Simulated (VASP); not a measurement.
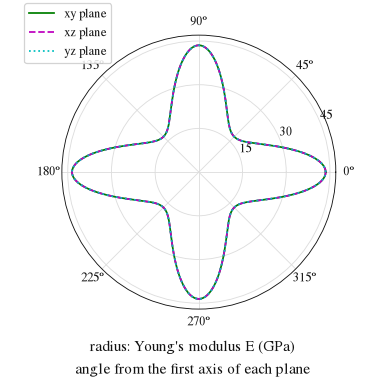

Plotted: Young's modulus as a function of direction in the xy, xz and yz planes.

Calculation (VASP 6.6.1): plane-wave DFT, no spin polarisation; elastic constants in Voigt order on the axes of the given cell. Level: PBEsol.

### For which of these solids was it computed?
A. KI, Fm-3m (No. 225), 43.2 Å³/atom
B. CdF₂, Fm-3m (No. 225), 13.1 Å³/atom
C. AgCl, Fm-3m (No. 225), 20.2 Å³/atom
D. BP, F-43m (No. 216), 11.6 Å³/atom

C, AgCl: E along x, y, z: 43.5, 43.5, 43.5 GPa. The others give: KI, E along x, y, z: 29, 29, 29 GPa; BP, E along x, y, z: 316, 316, 316 GPa; CdF₂, E along x, y, z: 139, 139, 139 GPa.

Timing: 4 timed runs behind this (PBEsol elastic-constant) took 5.2 to 14 min of wall time each, on 1 to 2 MPI ranks of various AMD EPYC and Intel Xeon processors. Shared hosts.
